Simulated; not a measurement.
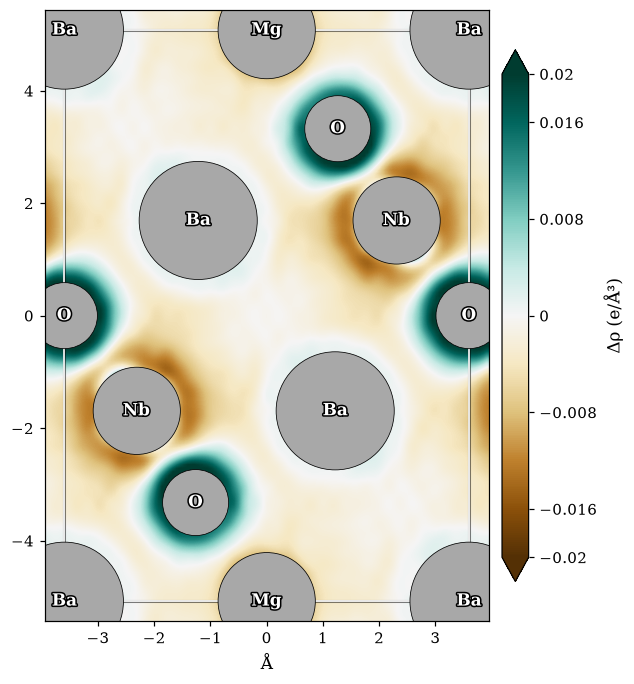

Ba$_{3}$MgNb$_{2}$O$_{9}$. Difference of the valence pseudo-densities of two functionals at the same geometry, on the (110) plane of the calculation cell: r2SCAN less PBE.

Both computed with an electronic-structure code (plane waves, PAW), on the same k-point mesh. Grey discs cover the atomic cores.

Where does the change of functional move the electrons?

Against PBE, r2SCAN gives less density around Nb (−0.006 e/Å³ on average at 1.1 Å from the nucleus) and more density around O (+0.014 e/Å³ on average at 0.7 Å from the nucleus).

Timing: of two timed runs behind this (inputs of 15 atoms), the shorter took 49 s of wall time and the longer 86 s, on one thread of Arm Neoverse V2. The hosts were shared, so the times are rough. The program was a development build.
